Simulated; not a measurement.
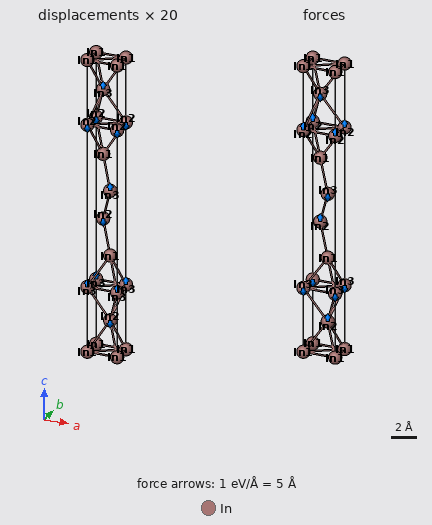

Left: a symmetric starting cell of In, with blue arrows for the displacements applied to it (without the part that the change of the cell carries along). Right: the displaced structure with the computed forces. Besides, the cell is strained by −2.1 % along c and +6.9 % across it (volume +11.9 %). The picture is a ball-and-stick view of the conventional cell (3 times the calculation's cell), seen slightly off an axis. Lengths and directions refer to the drawn axes.

Level of theory: DFT PBE, scalar-relativistic, plane waves, PAW. Set-up: plane-wave cutoff 420 eV; k-point mesh 15 × 15 × 15; occupations gaussian; smearing width 0.1 eV; no spin polarisation.

Question: Where do the forces point?

Answer: Atoms are displaced by 0.04 Å relative to the cell: In3 0.04 Å along +c. No relaxation follows. The starting cell wasn't computed here and needn't be at equilibrium, so the pressure needn't be due to the change alone. The pressure is −1.8 GPa (not all of it need come from the change, since the unchanged cell can be under pressure at this level too). The principal stresses (compression positive) are −1.4 GPa along c and −2.0 GPa across it. The largest forces, 0.14 eV/Å, act on In2 and In3; on In2 it points along +c. The forces point straight back along the displacements (cosine −1.00). Some distances before and after: In–In 3.339 → 3.428 to 3.570 Å, In–In 3.352 → 3.356 Å. The space group stays R-3m (No. 166).

Run time: the PBE single point behind this (3 atoms in its input) needed 68 s (wall time) on one thread (processor not recorded). Launch command: `dft run input.yaml --threads 1 --pin off --max-ram 1331MiB --backend cpu --events-out ev --progress --plain --runs-dir out`. The program was a development build.
